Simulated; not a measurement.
## Geometry relaxation, with input and output: Ga$_{2}$O$_{3}$ (part 2 of 2)

Ga$_{2}$O$_{3}$ (R-3c, 10 atoms in the cell); DFT r2SCAN, scalar-relativistic, plane waves, PAW, no spin polarisation; cutoff 500 eV, 6×6×6 k-mesh, Gaussian smearing of 0.02 eV. The structure derives from an entry of the Crystallography Open Database.

Geometry of the input (Å; fractional positions):
```
2.4912  1.4383  4.4777
-2.4912  1.4383  4.4777
0.0000  -2.8766  4.4777
Ga 0.3554  0.3554  0.3554
Ga 0.1446  0.1446  0.1446
Ga 0.6446  0.6446  0.6446
Ga 0.8554  0.8554  0.8554
O  0.5549  0.9451  0.2500
O  0.2500  0.5549  0.9451
O  0.9451  0.2500  0.5549
O  0.4451  0.0549  0.7500
O  0.7500  0.4451  0.0549
O  0.0549  0.7500  0.4451
```

```
basis re-selected at this cell: Δ(F+E_penalty+E_count) = -1.224e-4 eV, ΔP = -0.001 GPa vs the last step (what re-selecting the basis moved, of the pressure what is left beyond the Pulay correction that the steps carried, after the strain that the cell walked since its last selection, with what the two solves' SCF thresholds leave and, on support functions, any second-order correction that the steps lacked; it is no measure of the basis error at this ecutwfc). This SCF's stress stands 1.29e-2 GPa from its target on what of the cell is left free (relax.cell.stress_tol is 5.00e-2 GPa) and its largest allowed force component is 6.36e-4 eV/Å (relax.f_tol is 5.00e-3 eV/Å): within both
SCF converged after 4 iterations
Free energy (F): -18577.664483 eV
Harris-Foulkes:  -18577.664483 eV  (|F-HF|=2.15e-10)
Internal energy: -18577.664483 eV  (E = F + TS)
E sigma→0 (E₀):  -18577.664483 eV
Fermi energy:    10.577410 eV
--- Per-component energies (eV) ---
  E_band       = -47.899267
  E_kinetic    = 1528.372041
  E_local      = -8528.139045  (includes V_loc(G=0)·N_el)
  E_nonlocal   = 2032.926809
  E_hartree    = 3866.520627
  E_xc         = -684.720099
  E_vxc        = -863.673202  (∫ρ·V_xc dr)
  E_paw        = -9022.265439  (= ΣΔE_a)
  E_vpaw       = -2001.573004  (= ΣTr[D̂ρ^β])
  E_aug_tail   = 0.005837  (compensation charges beyond the density's cutoff)
  E_vtau       = 51.140278  (kinetic-family band-sum trace: ∫τ·v_τ [+ j·A + Jᵃ·Aᵃ] dr)
  E_ewald      = -7767.561290
  E_core_change = -2.803925  (= ΣΔE_core)
  E_smearing   = -0.000000  (= −TS)
  E_closure    = 0.000000  (closes the sum)
  Σ components = -18577.664483   (vs F -18577.664483, Δ=0.00e0)
--- Forces (eV/Å), atoms counted from 1 ---
  atom   1  Ga    -0.00000000     0.00000000    -0.00063584
  atom   2  Ga    -0.00000000    -0.00000000     0.00063584
  atom   3  Ga     0.00000000     0.00000000     0.00063584
  atom   4  Ga     0.00000000     0.00000000    -0.00063584
  atom   5  O     -0.00023068     0.00000000    -0.00000000
  atom   6  O      0.00011534    -0.00019977    -0.00000000
  atom   7  O      0.00011534     0.00019977     0.00000000
  atom   8  O      0.00023068    -0.00000000     0.00000000
  atom   9  O     -0.00011534     0.00019977     0.00000000
  atom  10  O     -0.00011534    -0.00019977    -0.00000000
  max |Σ_I F_I| component: 2.33e-18 eV/Å
--- Stress (GPa, compression-positive) ---
       -0.008648      -0.000000      -0.000000
       -0.000000      -0.008648       0.000000
       -0.000000       0.000000      -0.012888
  P = ⅓ Tr σ = -0.0101 GPa (-0.101 kbar)
--- Band table (eV; the first three rows and the last of 32) ---
  k-point 0: bands = ["-11.1162", "-9.1496", "-9.1496", "-9.1435", "-9.1131", "-9.1131", "-4.2264", "-4.2264", "-4.1411", "-4.1411", "-4.0362", "-4.0095", "-3.9613", "-3.9613", "-3.9291", "-3.9291", "-3.8740", "-3.8740", "-3.8168", "-3.7982", "-3.7952", "-3.7952", "-3.5906", "-3.5906", "-3.0125", "-3.0125", "1.6012", "2.3089", "3.4939", "3.4939", "4.5181", "4.9106", "5.1571", "5.1571", "5.4582", "7.7972", "7.7972", "8.2443", "8.2443", "8.4858", "8.4895", "8.4895", "8.5465", "8.5465", "12.3528", "16.3334", "16.4803", "18.6020", "19.9241", "19.9241", "20.0925", "20.6246", "20.9296", "20.9296"]
  k-point 1: bands = ["-10.9927", "-9.2929", "-9.1641", "-9.1625", "-9.1178", "-9.1046", "-4.2098", "-4.2073", "-4.1313", "-4.1259", "-4.0386", "-4.0140", "-3.9563", "-3.9554", "-3.9401", "-3.9375", "-3.8853", "-3.8796", "-3.8134", "-3.8013", "-3.7936", "-3.7631", "-3.6184", "-3.5869", "-3.1232", "-3.0490", "1.7627", "2.2518", "3.1310", "4.0132", "4.1774", "4.9705", "5.4842", "5.7993", "6.0700", "7.0669", "7.6786", "7.7823", "8.0349", "8.2268", "8.2726", "8.3738", "8.6150", "8.7233", "13.1685", "16.2303", "16.8405", "18.2256", "19.0091", "19.6101", "20.6543", "20.6976", "21.4242", "21.5494"]
  k-point 2: bands = ["-10.6476", "-9.6599", "-9.1987", "-9.1943", "-9.1221", "-9.1142", "-4.1727", "-4.1580", "-4.1068", "-4.0976", "-4.0453", "-4.0231", "-3.9805", "-3.9747", "-3.9383", "-3.9361", "-3.8986", "-3.8850", "-3.8375", "-3.8041", "-3.7913", "-3.7040", "-3.6158", "-3.5647", "-3.3262", "-3.1760", "2.0649", "2.5660", "2.6207", "4.0762", "4.7588", "5.4728", "5.5915", "6.2632", "6.6356", "6.7806", "7.1272", "7.1453", "7.8128", "7.8460", "8.0655", "8.1544", "8.6010", "8.7397", "14.6811", "16.1058", "16.7884", "17.4124", "18.9365", "19.2091", "20.5477", "21.1499", "21.3686", "21.8400"]
  k-point 31: bands = ["-10.2461", "-10.2461", "-9.1339", "-9.1339", "-9.1339", "-9.1339", "-4.1405", "-4.1405", "-4.1405", "-4.1405", "-4.0984", "-4.0984", "-3.9751", "-3.9751", "-3.9751", "-3.9751", "-3.8119", "-3.8119", "-3.8119", "-3.8119", "-3.7413", "-3.7413", "-3.3948", "-3.3948", "-3.3948", "-3.3948", "2.6130", "2.6130", "4.4145", "4.4145", "4.8548", "4.8548", "4.8548", "4.8548", "6.2917", "6.2917", "7.3032", "7.3032", "7.3032", "7.3032", "8.5021", "8.5021", "8.5021", "8.5021", "15.4476", "15.4476", "17.5549", "17.5549", "19.1462", "19.1462", "21.3627", "21.3627", "21.3627", "21.3627"]
--- Relaxed structure (5 steps of the walk, 5 accepted, 1 SCFs on fresh bases) ---
  F+E_penalty+E_count = -18577.66448336 eV   max|allowed force component| = 6.358e-4 eV/Å   (the final SCF, on the basis selected at the relaxed cell)
  cell:  # Å, volume = 96.4128 Å³
    - [2.4923023534564246, 1.4389314346700044, 4.4806666157713995]
    - [-2.4923023534564246, 1.4389314346700044, 4.4806666157713995]
    - [-1.1650767940066421e-34, -2.877862869340009, 4.4806666157713995]
  atoms:
    - { symbol: Ga, position: [0.35540234827198564, 0.35540234827198564, 0.35540234827198564] }
    - { symbol: Ga, position: [0.1445976517280143, 0.1445976517280143, 0.1445976517280143] }
    - { symbol: Ga, position: [0.6445976517280142, 0.6445976517280142, 0.6445976517280142] }
    - { symbol: Ga, position: [0.8554023482719859, 0.8554023482719859, 0.8554023482719859] }
    - { symbol: O, position: [0.5536262451914833, 0.9463737548085167, 0.2500000000000001] }
    - { symbol: O, position: [0.25, 0.5536262451914832, 0.9463737548085169] }
    - { symbol: O, position: [0.9463737548085167, 0.2500000000000001, 0.5536262451914833] }
    - { symbol: O, position: [0.44637375480851677, 0.053626245191483346, 0.75] }
    - { symbol: O, position: [0.75, 0.44637375480851677, 0.05362624519148329] }
    - { symbol: O, position: [0.053626245191483346, 0.75, 0.44637375480851677] }
```

Trajectory as extended XYZ (Å, eV, eV/Å), 6 frames, from step=1 to step=6:
```
10
Lattice="2.4912 1.4383 4.4777 -2.4912 1.4383 4.4777 0.0000 -2.8766 4.4777" Properties=species:S:1:pos:R:3:forces:R:3 step=1 energy=-18577.66208 pressure_GPa=0.35
Ga    0.0000    0.0000    4.7741    0.0000   0.0000  -0.0260
Ga    0.0000    0.0000    1.9424    0.0000   0.0000   0.0260
Ga    0.0000    0.0000    8.6589    0.0000   0.0000   0.0260
Ga    0.0000    0.0000   11.4906    0.0000   0.0000  -0.0260
O    -0.9721    1.4383    7.8359   -0.1181   0.0000   0.0000
O    -0.7596   -1.5610    7.8359    0.0591  -0.1023   0.0000
O     1.7317    0.1227    7.8359    0.0591   0.1023   0.0000
O     0.9721   -1.4383    5.5971    0.1181   0.0000   0.0000
O     0.7596    1.5610    5.5971   -0.0591   0.1023   0.0000
O    -1.7317   -0.1227    5.5971   -0.0591  -0.1023   0.0000
10
Lattice="2.4904 1.4378 4.4843 -2.4904 1.4378 4.4843 0.0000 -2.8756 4.4843" Properties=species:S:1:pos:R:3:forces:R:3 step=2 energy=-18577.66383 pressure_GPa=0.20
Ga    0.0000    0.0000    4.7839    0.0000   0.0000  -0.0494
Ga    0.0000    0.0000    1.9426    0.0000   0.0000   0.0494
Ga    0.0000    0.0000    8.6691    0.0000   0.0000   0.0494
Ga    0.0000    0.0000   11.5103    0.0000   0.0000  -0.0494
O    -0.9771    1.4378    7.8476   -0.0258   0.0000   0.0000
O    -0.7566   -1.5651    7.8476    0.0129  -0.0224   0.0000
O     1.7338    0.1273    7.8476    0.0129   0.0224   0.0000
O     0.9771   -1.4378    5.6054    0.0258   0.0000   0.0000
O     0.7566    1.5651    5.6054   -0.0129   0.0224   0.0000
O    -1.7338   -0.1273    5.6054   -0.0129  -0.0224   0.0000
10
Lattice="2.4924 1.4390 4.4801 -2.4924 1.4390 4.4801 0.0000 -2.8779 4.4801" Properties=species:S:1:pos:R:3:forces:R:3 step=3 energy=-18577.66422 pressure_GPa=0.01
Ga    0.0000    0.0000    4.7790    0.0000   0.0000  -0.0296
Ga    0.0000    0.0000    1.9412    0.0000   0.0000   0.0296
Ga    0.0000    0.0000    8.6613    0.0000   0.0000   0.0296
Ga    0.0000    0.0000   11.4991    0.0000   0.0000  -0.0296
O    -0.9786    1.4390    7.8402   -0.0120   0.0000   0.0000
O    -0.7569   -1.5670    7.8402    0.0060  -0.0104   0.0000
O     1.7355    0.1280    7.8402    0.0060   0.0104   0.0000
O     0.9786   -1.4390    5.6001    0.0120   0.0000   0.0000
O     0.7569    1.5670    5.6001   -0.0060   0.0104   0.0000
O    -1.7355   -0.1280    5.6001   -0.0060  -0.0104   0.0000
10
Lattice="2.4926 1.4391 4.4796 -2.4926 1.4391 4.4796 0.0000 -2.8782 4.4796" Properties=species:S:1:pos:R:3:forces:R:3 step=4 energy=-18577.66433 pressure_GPa=-0.01
Ga    0.0000    0.0000    4.7773    0.0000   0.0000  -0.0124
Ga    0.0000    0.0000    1.9421    0.0000   0.0000   0.0124
Ga    0.0000    0.0000    8.6615    0.0000   0.0000   0.0124
Ga    0.0000    0.0000   11.4967    0.0000   0.0000  -0.0124
O    -0.9789    1.4391    7.8393   -0.0037   0.0000   0.0000
O    -0.7568   -1.5673    7.8393    0.0019  -0.0032   0.0000
O     1.7358    0.1282    7.8393    0.0019   0.0032   0.0000
O     0.9789   -1.4391    5.5995    0.0037   0.0000   0.0000
O     0.7568    1.5673    5.5995   -0.0019   0.0032   0.0000
O    -1.7358   -0.1282    5.5995   -0.0019  -0.0032   0.0000
10
Lattice="2.4923 1.4389 4.4807 -2.4923 1.4389 4.4807 0.0000 -2.8779 4.4807" Properties=species:S:1:pos:R:3:forces:R:3 step=5 energy=-18577.66436 pressure_GPa=-0.01
Ga    0.0000    0.0000    4.7773    0.0000   0.0000  -0.0006
Ga    0.0000    0.0000    1.9437    0.0000   0.0000   0.0006
Ga    0.0000    0.0000    8.6647    0.0000   0.0000   0.0006
Ga    0.0000    0.0000   11.4983    0.0000   0.0000  -0.0006
O    -0.9788    1.4389    7.8412   -0.0002   0.0000   0.0000
O    -0.7567   -1.5672    7.8412    0.0001  -0.0002   0.0000
O     1.7356    0.1282    7.8412    0.0001   0.0002   0.0000
O     0.9788   -1.4389    5.6008    0.0002   0.0000   0.0000
O     0.7567    1.5672    5.6008   -0.0001   0.0002   0.0000
O    -1.7356   -0.1282    5.6008   -0.0001  -0.0002   0.0000
10
Lattice="2.4923 1.4389 4.4807 -2.4923 1.4389 4.4807 0.0000 -2.8779 4.4807" Properties=species:S:1:pos:R:3:forces:R:3 step=6 energy=-18577.66448 pressure_GPa=-0.01
Ga    0.0000    0.0000    4.7773    0.0000   0.0000  -0.0006
Ga    0.0000    0.0000    1.9437    0.0000   0.0000   0.0006
Ga    0.0000    0.0000    8.6647    0.0000   0.0000   0.0006
Ga    0.0000    0.0000   11.4983    0.0000   0.0000  -0.0006
O    -0.9788    1.4389    7.8412   -0.0002   0.0000   0.0000
O    -0.7567   -1.5672    7.8412    0.0001  -0.0002   0.0000
O     1.7356    0.1282    7.8412    0.0001   0.0002   0.0000
O     0.9788   -1.4389    5.6008    0.0002   0.0000   0.0000
O     0.7567    1.5672    5.6008   -0.0001   0.0002   0.0000
O    -1.7356   -0.1282    5.6008   -0.0001  -0.0002   0.0000
```

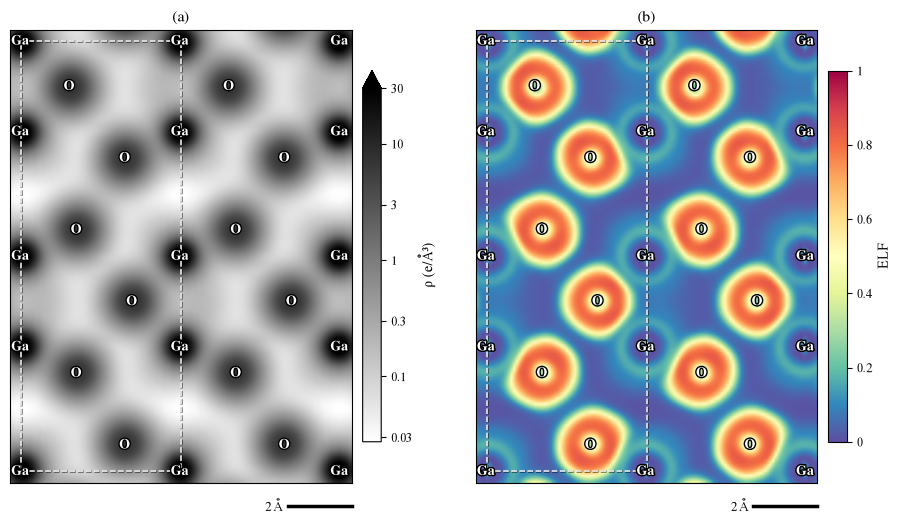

**Figure 1.** (a) valence charge density (pseudo); (b) electron localisation function on the (010) plane of the conventional cell. The section cuts through Ga and O sites. Ga–O (1.93 Å): ρ at the midpoint is about 0.69 e/Å³; the ELF is about 0.35 at the midpoint. Ga–O (2.07 Å): the density is about 0.5 e/Å³ at the midpoint; the ELF is about 0.30 at the midpoint. Away from the nuclei the density in this plane falls to 0.03 e/Å³ at its lowest. The plotted fields are those of the smooth pseudo-waves, so they aren't physical inside the PAW spheres.

Summary:

- outcome: converged
- space group (tolerance 0.01 Å): R-3c (167)
- electrons treated: 88
- free energy: −18577.6645 eV
- Fermi energy: 10.577 eV
- gap on the k-point mesh: 3.55 eV
- pressure: −0.01 GPa
- final volume: 96.41 Å³
- largest force (length of the vector) at the end: 0.001 eV/Å
- final cell: a = 5.325 Å, b = 5.325 Å, c = 5.325 Å, α = 55.81°, β = 55.81°, γ = 55.81°
- wall time: 82 s (CPU time 2.6 min)
- peak memory: 0.79 GiB
